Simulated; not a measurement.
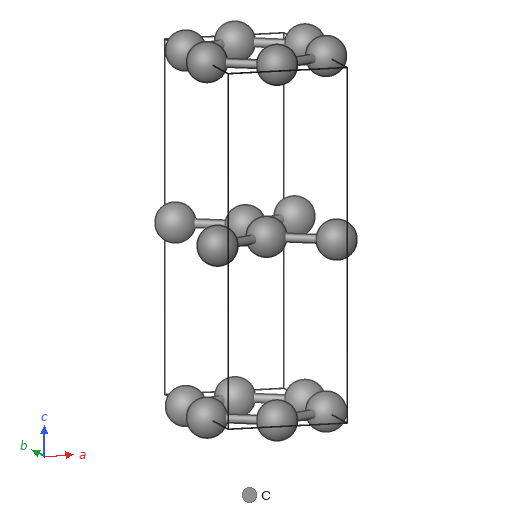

System: C, space group Fmmm (No. 69). The picture shows the conventional cell.

Input of the run:
```
crystal:
  lattice:
    - [1.2281308215, -2.1265084431, 0.0]
    - [1.2281308215, 2.1265084431, 0.0]
    - [0.0, 0.0, 7.1168856401]
  atoms:
    - { symbol: C, position: [0.0833308358, 0.9166691642, 0.7500137459] }
    - { symbol: C, position: [0.5833308358, 0.4166691642, 0.2499862541] }
    - { symbol: C, position: [0.9166691642, 0.0833308358, 0.2499862541] }
    - { symbol: C, position: [0.4166691642, 0.5833308358, 0.7500137459] }
basis:
  ecutwfc: 500
kpoints:
  mp_grid: { grid: [18, 18, 6] }
hamiltonian:
  xc: r2scan
scf:
  occupations: { method: fermi_dirac, width: 0.15 }
output:
  eigenvalues: true
phonons:
  method: dfpt
  eigenvectors: true
```

Run as:
```bash
dft run input.yaml --threads 1 --pin off --max-ram 3072MiB --backend cpu --events-out ev --progress --plain --runs-dir out
```

Computed with an electronic-structure code: harmonic phonon frequencies at the zone centre with atoms at rest in the given cell, without the long-range term of polar modes, the three translations left out, imaginary frequencies are negative; plane waves with PAW datasets, Γ-centred k mesh. Level: r2SCAN, no spin polarisation.

- wave cutoff: 500 eV
- k mesh: 18×18×6
- occupations: Fermi–Dirac
- smearing width: 0.15 eV
- pressure: 0 GPa
- phonon method: linear response

What does the calculation give for the zone-centre optical phonon frequencies (the three acoustic modes are left out)?

One mode is imaginary, the softest at 26.1i cm⁻¹, so the structure is dynamically unstable. The highest mode lies at 1594.6 cm⁻¹. The optical modes lie at 26.1i, 41.7, 90.8, 888.0, 889.2, 1583.4, 1587.0, 1590.5, 1594.6 cm⁻¹.

```json
{"frequency (cm⁻¹)": "-26.1"}
{"frequency (cm⁻¹)": "41.7"}
{"frequency (cm⁻¹)": "90.8"}
{"frequency (cm⁻¹)": "888.0"}
{"frequency (cm⁻¹)": "889.2"}
{"frequency (cm⁻¹)": "1583.4"}
{"frequency (cm⁻¹)": "1587.0"}
{"frequency (cm⁻¹)": "1590.5"}
{"frequency (cm⁻¹)": "1594.6"}
```

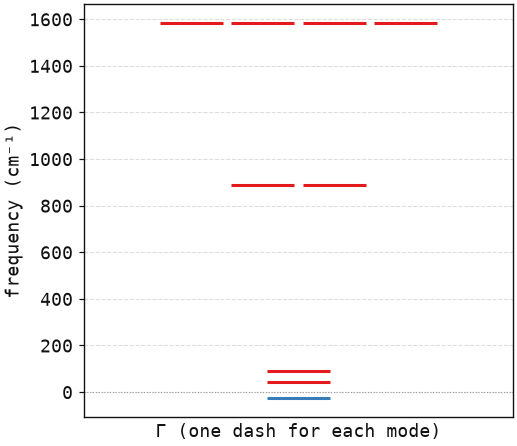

Imaginary frequencies are drawn as negative.

Note: metal sensitive to the k mesh.

Time and hardware: a run of the r2SCAN phonon calculation behind this took 4.3 min (wall time) on one thread of Intel Xeon 6975P-C (Granite Rapids), with a peak memory of 2.1 GiB. The host was shared with other jobs. The program was a development build.
